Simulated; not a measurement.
**ZnO: single-point calculation (part 1 of 2)**

ZnO (slab, 20 atoms in the cell), computed with DFT PBEsol, scalar-relativistic, plane waves, PAW, no spin polarisation.

The structure derives from an entry of the Crystallography Open Database. It belongs to a series of runs on one base structure; here: (1 0 1) slab cut from the bulk. Figures and captions count atoms from 1; the log counts them from 0 in places.

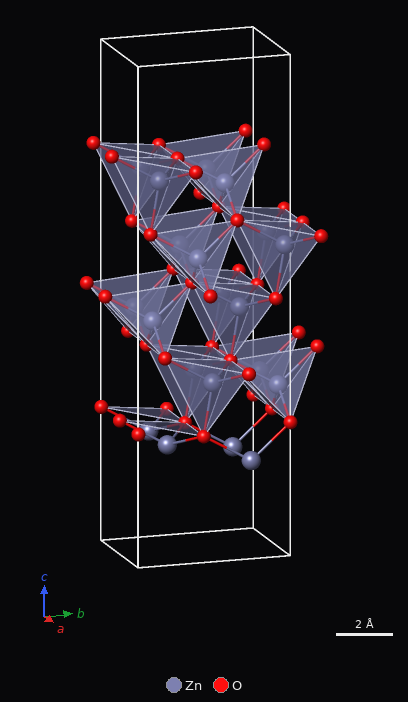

**Figure 1.** The structure as given in the input (polyhedral view of the 2 × 1 repeat of the cell, with the vacuum cut short, seen slightly off an axis; polyhedra are completed across the faces of the cell). An atom can appear more than once, as a periodic image.

Key numbers

| quantity | value |
| --- | --- |
| outcome | converged |
| electrons treated | 180 |
| free energy | −38414.3000 eV |
| work function, top face | 8.68 eV |
| work function, bottom face | 4.15 eV |
| Fermi energy | 0.361 eV |
| gap on the k-point mesh | none (metallic) |
| work function (upper face) | 8.68 eV |
| largest force (length of the vector) | 1.951 eV/Å |
| hardware | 2 threads of Intel Xeon @ 2.50GHz (Skylake/Cascade Lake), 32 GiB of memory available, shared host |
| wall time | 2.3 min (CPU time 4.7 min) |
| peak memory | 1.6 GiB |

The program warns: the k-point mesh lowers the symmetry that the run can use; the exchange-correlation potential is rough where the density is thin.

Input file
```yaml
crystal:
  lattice:
    - [3.2300235058, 0.0, 0.0]
    - [-1.6150117529, 5.9172362761, 0.0]
    - [0.0, 0.0, 26.2048029022]
  atoms:
    - { symbol: Zn, position: [0.879747049, 0.7594940981, 0.2862070754] }
    - { symbol: Zn, position: [0.148370217, 0.2967404341, 0.3018847283] }
    - { symbol: O, position: [0.7326227778, 0.4652455556, 0.3218516027] }
    - { symbol: O, position: [0.0012459458, 0.0024918916, 0.3375292556] }
    - { symbol: Zn, position: [0.491486057, 0.982972114, 0.3802729927] }
    - { symbol: Zn, position: [0.760109225, 0.52021845, 0.3959506455] }
    - { symbol: O, position: [0.3443617857, 0.6887235715, 0.4159175199] }
    - { symbol: O, position: [0.6129849537, 0.2259699075, 0.4315951728] }
    - { symbol: Zn, position: [0.1032250649, 0.2064501299, 0.4743389099] }
    - { symbol: Zn, position: [0.3718482329, 0.7436964659, 0.4900165628] }
    - { symbol: O, position: [0.9561007937, 0.9122015874, 0.5099834372] }
    - { symbol: O, position: [0.2247239617, 0.4494479234, 0.5256610901] }
    - { symbol: Zn, position: [0.7149640729, 0.4299281458, 0.5684048272] }
    - { symbol: Zn, position: [0.9835872409, 0.9671744818, 0.5840824801] }
    - { symbol: O, position: [0.5678398016, 0.1356796033, 0.6040493545] }
    - { symbol: O, position: [0.8364629696, 0.6729259393, 0.6197270073] }
    - { symbol: Zn, position: [0.3267030808, 0.6534061617, 0.6624707444] }
    - { symbol: Zn, position: [0.5953262488, 0.1906524977, 0.6781483973] }
    - { symbol: O, position: [0.1795788096, 0.3591576192, 0.6981152717] }
    - { symbol: O, position: [0.4482019776, 0.8964039552, 0.7137929246] }
basis:
  ecutwfc: 420
kpoints:
  mp_grid: { grid: [9, 5, 1] }
hamiltonian:
  xc: pbesol
scf:
  occupations: { method: gaussian, width: 0.05 }
output:
  forces: true
  stress: true
  eigenvalues: true
  write_density: true
  write_potential: true
  elf: true
  volumetric_format: npy
efield:
  axis: 3
  dipole_correction: true
  ramp_width: 0.04
```

Command:
```bash
dft run input.yaml --threads 2 --pin off --max-ram 5120MiB --backend cpu --events-out ev --progress --plain --runs-dir out
```

What the program printed
```
Warning: crystal.symmetry: narrowed to the stabiliser of the k-point mesh — unitary ops 2 → 1; excluded 1 operation that carries a point of the 9×5×1 mesh (shift [0, 0, 0]) off the mesh (the run samples exactly the mesh kpoints.mp_grid names, as under crystal.symmetry.detect: false, and its converged state has the mesh's symmetry, not the crystal's; ε∞, the Born charges and the force constants of a linear response (`dielectric:` by the response, `phonons.method: dfpt`) are averaged over those of the crystal's operations that the state keeps within a tolerance, where `mesh_tensors`, `unaveraged_element` or `gamma_mean_max_change_ev_ang2` stands beside them; a row that `dielectric.field_direction` solves alone is averaged likewise, with nothing beside; a Γ-centred mesh of equal divisions is mapped onto itself by every operation and keeps the whole group, as does a half-shifted one under kpoints.further_shifts: images)
Engine: dft, x86_64-unknown-linux-gnu
Pseudopotentials: kind: paw
Pseudopotential: Zn, paw, valence charge 12, recommended cutoff 420 eV (normal), Zn.paw
Pseudopotential: O, paw, valence charge 6, recommended cutoff 420 eV (normal), O.paw
Functional definition: PBEsol
  exchange = pbesol_x
  correlation = pbesol_c
Crystal: 20 atoms, lattice volume = 500.847 Å³
Basis set: ecut = 420 eV, 9853 PW (Γ), exchange–correlation on 48×90×360 points (8 copies of the dense FFT grid, shifted against one another)
Bands: 110, of which v1, the nominal top of the filled ones, is band 90 counted from 1 (89 counted from 0)
Symmetry: 1 space group operations
k-points: 23 of 45 (time reversal used)
Non-local potential: Zn, projectors of the file, l = 0: 2, l = 1: 2, l = 2: 3, l = 3: 1
Non-local potential: O, projectors of the file, l = 0: 2, l = 1: 2, l = 2: 1
PAW form: soft (Blöchl's): semilocal exchange-correlation on the pseudo side does not see the compensation charge
PAW frozen core: Zn, regenerated for the run's functional, and the local potential with it (the file was generated under x = pbe(κ = 0.804, μ = 0.2195149727645171), c = pbe(β = 0.06672455060314922))
PAW frozen core: O, regenerated for the run's functional, and the local potential with it (the file was generated under x = pbe(κ = 0.804, μ = 0.2195149727645171), c = pbe(β = 0.06672455060314922))
PAW one-centre angular grid: Zn, 590 points (default); XC on 64 Gauss nodes
PAW one-centre angular grid: O, 110 points (default); XC on 64 Gauss nodes
Initial density: superposition of atomic densities (neutral atoms: chi_scale 0, normalization atom), corrected by the library's trained network
Initial wavefunctions: pseudopotential atomic-orbital guess
Functional: x = pbesol(κ = 0.804, μ = 0.12345679012345678), c = pbesol(β = 0.046)
SCF iter   1: F=—  HF=-38414.451202 eV  |F-HF|=—  |Δ(HF+E_count)|=         —  Δρ=1.10e-2  dr2=7.39e-1  ethr=1.77e-3  p=-0.439 e·Å  D=-1.59e-1 V/Å  ΔV_dip=4.15 eV  dr2_dipole=1.39e-1  V_vac-E_F(+/−)=8.52/4.36 eV  ⟨swp⟩=8.4  Hψ=12650  notcnv=0  defer=218
efield: sawtooth ramp at fractional position 0.9800 (placed from the atoms, in the widest stretch of the axis that holds none; the zero of the levels goes with the place), width 0.0400; the density the first Hamiltonian is built on has a dipole p = -0.439 e·Å; the dipole correction subtracts the counter field D = -1.59e-1 V/Å, which shifts the + side's vacuum level by +4.15 eV against the − side's; the planar-averaged density in the ramp window peaks in size at 3.3e-5 e/Å³
preconditioner: auto → LDOS  [metal: Δε(μ)=0.034 eV  Ē_g=11.574 eV  σ=0.050 eV  W_gap=0.33  n_scr=102 (ndim 8)  ℏωp=22.3 eV  f_vac=0.488  D(μ)=6.53/eV (n_scr^D=30)  β→1.0]
SCF iter   2: F=—  HF=-38414.549134 eV  |F-HF|=—  |Δ(HF+E_count)|=   9.79e-2  Δρ=1.53e-2  dr2=8.82e-1  ethr=4.11e-4  p=-0.474 e·Å  D=-1.71e-1 V/Å  ΔV_dip=4.49 eV  dr2_dipole=1.78e-2  V_vac-E_F(+/−)=8.65/4.17 eV  ⟨swp⟩=2.9  Hψ=5188  notcnv=0  defer=334
SCF iter   3: F=—  HF=-38414.314623 eV  |F-HF|=—  |Δ(HF+E_count)|=   2.35e-1  Δρ=4.07e-3  dr2=9.77e-2  ethr=4.11e-4  p=-0.477 e·Å  D=-1.72e-1 V/Å  ΔV_dip=4.51 eV  dr2_dipole=3.18e-2  V_vac-E_F(+/−)=8.63/4.11 eV  ⟨swp⟩=2.0  Hψ=4337  notcnv=0  defer=334
SCF iter   4: F=—  HF=-38414.300296 eV  |F-HF|=—  |Δ(HF+E_count)|=   1.43e-2  Δρ=1.49e-3  dr2=1.55e-2  ethr=5.43e-5  p=-0.472 e·Å  D=-1.70e-1 V/Å  ΔV_dip=4.47 eV  dr2_dipole=1.13e-4  V_vac-E_F(+/−)=8.63/4.16 eV  ⟨swp⟩=2.7  Hψ=5002  notcnv=0  defer=326
SCF iter   5: F=—  HF=-38414.300975 eV  |F-HF|=—  |Δ(HF+E_count)|=   6.79e-4  Δρ=1.45e-3  dr2=1.31e-2  ethr=8.61e-6  p=-0.477 e·Å  D=-1.72e-1 V/Å  ΔV_dip=4.51 eV  dr2_dipole=1.06e-3  V_vac-E_F(+/−)=8.66/4.14 eV  ⟨swp⟩=2.2  Hψ=4220  notcnv=0  defer=325
SCF iter   6: F=—  HF=-38414.299790 eV  |F-HF|=—  |Δ(HF+E_count)|=   1.18e-3  Δρ=8.83e-4  dr2=5.96e-3  ethr=7.25e-6  p=-0.479 e·Å  D=-1.73e-1 V/Å  ΔV_dip=4.53 eV  dr2_dipole=1.23e-3  V_vac-E_F(+/−)=8.67/4.14 eV  ⟨swp⟩=2.0  Hψ=4112  notcnv=0  defer=325
SCF iter   7: F=—  HF=-38414.299858 eV  |F-HF|=—  |Δ(HF+E_count)|=   6.72e-5  Δρ=4.93e-4  dr2=1.48e-3  ethr=3.31e-6  p=-0.481 e·Å  D=-1.74e-1 V/Å  ΔV_dip=4.55 eV  dr2_dipole=1.79e-5  V_vac-E_F(+/−)=8.70/4.15 eV  ⟨swp⟩=2.0  Hψ=2658  notcnv=0  defer=325
SCF iter   8: F=—  HF=-38414.300044 eV  |F-HF|=—  |Δ(HF+E_count)|=   1.87e-4  Δρ=3.18e-4  dr2=8.11e-4  ethr=8.23e-7  p=-0.481 e·Å  D=-1.74e-1 V/Å  ΔV_dip=4.55 eV  dr2_dipole=1.44e-4  V_vac-E_F(+/−)=8.70/4.15 eV  ⟨swp⟩=2.0  Hψ=4092  notcnv=0  defer=325
SCF iter   9: F=—  HF=-38414.300039 eV  |F-HF|=—  |Δ(HF+E_count)|=   5.18e-6  Δρ=2.27e-4  dr2=3.07e-4  ethr=4.51e-7  p=-0.480 e·Å  D=-1.74e-1 V/Å  ΔV_dip=4.55 eV  dr2_dipole=2.15e-5  V_vac-E_F(+/−)=8.70/4.15 eV  ⟨swp⟩=2.0  Hψ=4016  notcnv=0  defer=325
SCF iter  10: F=—  HF=-38414.300011 eV  |F-HF|=—  |Δ(HF+E_count)|=   2.76e-5  Δρ=1.25e-4  dr2=8.34e-5  ethr=1.70e-7  p=-0.480 e·Å  D=-1.73e-1 V/Å  ΔV_dip=4.54 eV  dr2_dipole=1.18e-6  V_vac-E_F(+/−)=8.69/4.15 eV  ⟨swp⟩=2.1  Hψ=4172  notcnv=0  defer=325
SCF iter  11: F=—  HF=-38414.300012 eV  |F-HF|=—  |Δ(HF+E_count)|=   5.57e-7  Δρ=8.58e-5  dr2=3.60e-5  ethr=4.63e-8  p=-0.479 e·Å  D=-1.73e-1 V/Å  ΔV_dip=4.54 eV  dr2_dipole=2.79e-7  V_vac-E_F(+/−)=8.69/4.15 eV  ⟨swp⟩=2.1  Hψ=4304  notcnv=0  defer=325
SCF iter  12: F=—  HF=-38414.300027 eV  |F-HF|=—  |Δ(HF+E_count)|=   1.48e-5  Δρ=6.97e-5  dr2=2.06e-5  ethr=2.00e-8  p=-0.479 e·Å  D=-1.73e-1 V/Å  ΔV_dip=4.53 eV  dr2_dipole=1.60e-7  V_vac-E_F(+/−)=8.68/4.15 eV  ⟨swp⟩=2.0  Hψ=4194  notcnv=0  defer=325
SCF iter  13: F=—  HF=-38414.300028 eV  |F-HF|=—  |Δ(HF+E_count)|=   1.24e-6  Δρ=3.31e-5  dr2=5.40e-6  ethr=1.15e-8  p=-0.479 e·Å  D=-1.73e-1 V/Å  ΔV_dip=4.53 eV  dr2_dipole=3.08e-9  V_vac-E_F(+/−)=8.68/4.15 eV  ⟨swp⟩=2.0  Hψ=3986  notcnv=0  defer=325
SCF iter  14: F=—  HF=-38414.300030 eV  |F-HF|=—  |Δ(HF+E_count)|=   2.10e-6  Δρ=2.21e-5  dr2=2.76e-6  ethr=3.00e-9  p=-0.479 e·Å  D=-1.73e-1 V/Å  ΔV_dip=4.53 eV  dr2_dipole=7.70e-8  V_vac-E_F(+/−)=8.68/4.15 eV  ⟨swp⟩=2.0  Hψ=3854  notcnv=0  defer=325
SCF iter  15: F=—  HF=-38414.300031 eV  |F-HF|=—  |Δ(HF+E_count)|=   1.17e-6  Δρ=1.91e-5  dr2=2.00e-6  ethr=1.53e-9  p=-0.479 e·Å  D=-1.73e-1 V/Å  ΔV_dip=4.53 eV  dr2_dipole=2.14e-8  V_vac-E_F(+/−)=8.68/4.15 eV  ⟨swp⟩=2.0  Hψ=4233  notcnv=0  defer=325
SCF iter  16: F=—  HF=-38414.300031 eV  |F-HF|=—  |Δ(HF+E_count)|=   6.23e-7  Δρ=9.23e-6  dr2=5.27e-7  ethr=1.11e-9  p=-0.479 e·Å  D=-1.73e-1 V/Å  ΔV_dip=4.53 eV  dr2_dipole=3.39e-8  V_vac-E_F(+/−)=8.68/4.15 eV  ⟨swp⟩=2.0  Hψ=4210  notcnv=0  defer=325
SCF iter  17: F=—  HF=-38414.300031 eV  |F-HF|=—  |Δ(HF+E_count)|=   7.02e-7  Δρ=6.54e-6  dr2=2.49e-7  ethr=2.93e-10  p=-0.479 e·Å  D=-1.73e-1 V/Å  ΔV_dip=4.53 eV  dr2_dipole=6.59e-9  V_vac-E_F(+/−)=8.68/4.15 eV  ⟨swp⟩=2.0  Hψ=3018  notcnv=0  defer=325
SCF iter  18: F=—  HF=-38414.300032 eV  |F-HF|=—  |Δ(HF+E_count)|=   5.40e-7  Δρ=4.82e-6  dr2=1.28e-7  ethr=1.39e-10  p=-0.479 e·Å  D=-1.73e-1 V/Å  ΔV_dip=4.53 eV  dr2_dipole=1.34e-9  V_vac-E_F(+/−)=8.68/4.15 eV  ⟨swp⟩=2.0  Hψ=4199  notcnv=0  defer=325
SCF iter  19: F=-38414.300032 eV  HF=-38414.300032 eV  |F-HF|=1.72e-7  |Δ(HF+E_count)|=   3.02e-7  Δρ=2.89e-6  dr2=4.77e-8  ethr=5.56e-11  p=-0.479 e·Å  D=-1.73e-1 V/Å  ΔV_dip=4.53 eV  dr2_dipole=4.97e-10  V_vac-E_F(+/−)=8.68/4.15 eV  ⟨swp⟩=24.7  Hψ=26220  notcnv=0
SCF 1 converged in 19 iterations: F = -38414.300032 eV  dr2 = 4.77e-8
  greatest PAW one-centre occupation: 0.988 electrons in one spin orbital (limit 2), on the Zn atom at site 1 (counted from 0), in its partial waves of l = 2
```

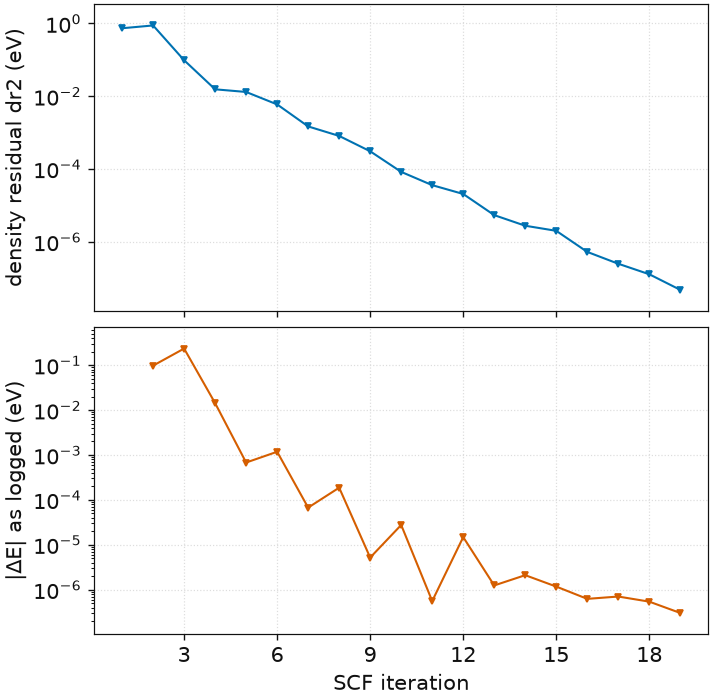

**Figure 2.** Convergence of the self-consistent field: density residual dr2 and size of the energy change against the SCF iteration. The residual falls almost steadily, with no more than small rises.

```
WARN: The output density's exchange-correlation potential varies sharply where the density is thin. Do not read a vacuum level from v_tot or v_xc, or from such a field of the output density. On a cell that repeats whose density bears no net charge and no dipole along the vacuum's axis use v_es (v_loc + v_h of the components); under efield.dipole_correction with no amplitude use v_es + v_field, which holds any external_charges[].barrier, or the levels of the report's work_function block, which leave it out; under a non-zero efield.amplitude the vacuum is tilted and has no level; on a cell that repeats and bears such a dipole with no correction it is tilted too, and efield.dipole_correction with no amplitude gives each side of its ramp a level where efield: is served; in a cell that repeats whose density bears a net charge (total_charge, or a fill off its count) it is curved and has none; of a slab under crystal.periodic whose density bears no net charge use v_es, which has a level on each side, short of where the two are joined; of another it falls or rises all the way out and has none; of a slab beside external_charges read slab_vacuum_level instead, which it has where they leave it neutral. The grid or the basis barely resolves most such structure, and the values can differ between equally converged runs; as a rule a tighter scf.convergence.dr2_threshold does not remove it. Where the density itself ripples (under the LDA too) a higher basis.ecutwfc lessens it. The files hold the spikes' plane waves up to the density's cutoff. Files: v_tot_of_output_density and the like, and their columns of v_z.tsv (output.write_potential); v_xc_of_output_density and the like, and their columns of v_comp_z.tsv (output.write_potential_components). Measured: with its Gaussian average of σ = 0.25 Å subtracted twice, the exchange-correlation potential is over 0.1 eV at 236 of the grid points where the equally averaged density (valence and model cores) is under 1e-3 e/Å³, and 0.248 eV at the most among them, at an averaged density of 4.2e-7 e/Å³. The input density's (outcome.potential() and, of a run that writes arrays, v_tot and v_xc) is over 0.1 eV, so measured, at 996 points of its own thin density, 0.201 eV at the most. See output.write_potential in the manual, Limitations
SCF converged after 19 iterations
Free energy (F): -38414.300032 eV
Harris-Foulkes:  -38414.300032 eV  (|F-HF|=1.72e-7)
Internal energy: -38414.288487 eV  (E = F + TS)
E sigma→0 (E₀):  -38414.294260 eV
Entropy (-TS):   -0.011545 eV (-0.577 meV/atom)
Fermi energy:    0.361256 eV
Dipole field:    D = -0.172934 V/Å  (p = -0.478658 e·Å, saw-weighted, corrected)
Work function:   Φ+ = 8.6783 eV   Φ− = 4.1466 eV
Levels:          The Fermi level and band energies are counted from a zero that moves with the ramp; work functions are not
```
